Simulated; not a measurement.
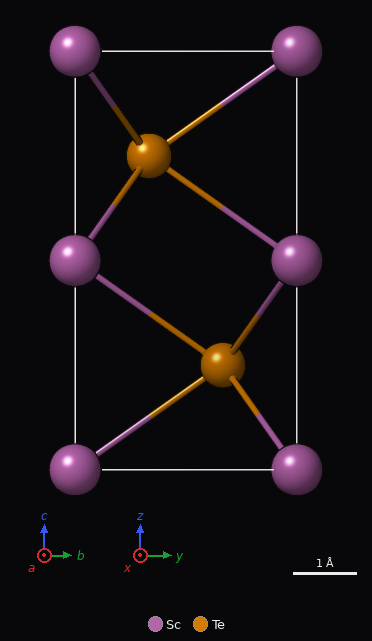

Energy scan for solid ScTe (P6_3/mmc), in which the ratio of the cell's length along z to its lengths across, counted as 1 for the reference, is changed at fixed volume (a c/a path), with the atoms kept at their fractional coordinates. x, y and z are the Cartesian axes of the input. The picture shows the reference cell. A ball-and-stick model of the cell of the calculation, seen along the a axis.

The calculation used DFT LDA, scalar-relativistic, plane waves, PAW. (plane-wave cutoff 420 eV; k-point mesh 15 × 15 × 8; occupations gaussian; smearing width 0.15 eV; no spin polarisation). Energies (free energies at the smearing named) are counted from the cell as listed in its source, which wasn't relaxed.

```xyz
4
Lattice="4.1220 0.0000 0.0000 -2.0610 3.5698 0.0000 0.0000 0.0000 6.7350" Properties=species:S:1:pos:R:3 pbc="T T T"
Sc    0.0000    0.0000    0.0000
Sc    0.0000    0.0000    3.3675
Te    0.0000    2.3798    1.6838
Te    2.0610    1.1899    5.0513
```

What energies does the calculation give (the relative ratio: 0.85, 0.92, 1.00, 1.10, 1.20)?

| axial ratio over its reference value | E − E(ref) (meV/atom) |
| --- | --- |
| 0.85 | 70.9 |
| 0.92 | 21.7 |
| 1.00 | 0.0 |
| 1.10 | 4.0 |
| 1.20 | 35.9 |

The lowest computed point lies at the relative ratio 1.00 (0.0 meV/atom). The end points stand at 70.9 meV/atom (0.85) and 35.9 meV/atom (1.20). The unrelaxed reference is under a pressure of −2.3 GPa. The distortion keeps the space group P6_3/mmc. At the relative ratio 1.20 the cell of the drawing goes a 4.122 → 3.879 Å, b 4.122 → 3.879 Å, c 6.735 → 7.605 Å.

As a plot:

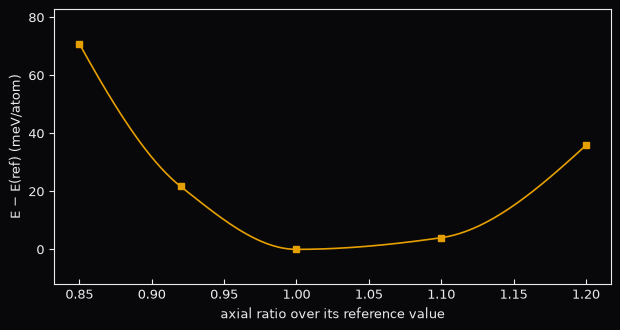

Run times: 5 of the runs behind this (LDA single point; inputs of 4 atoms) took 24 to 29 s of wall time each (median 27 s), on one thread (processor not recorded). The program was a development build.
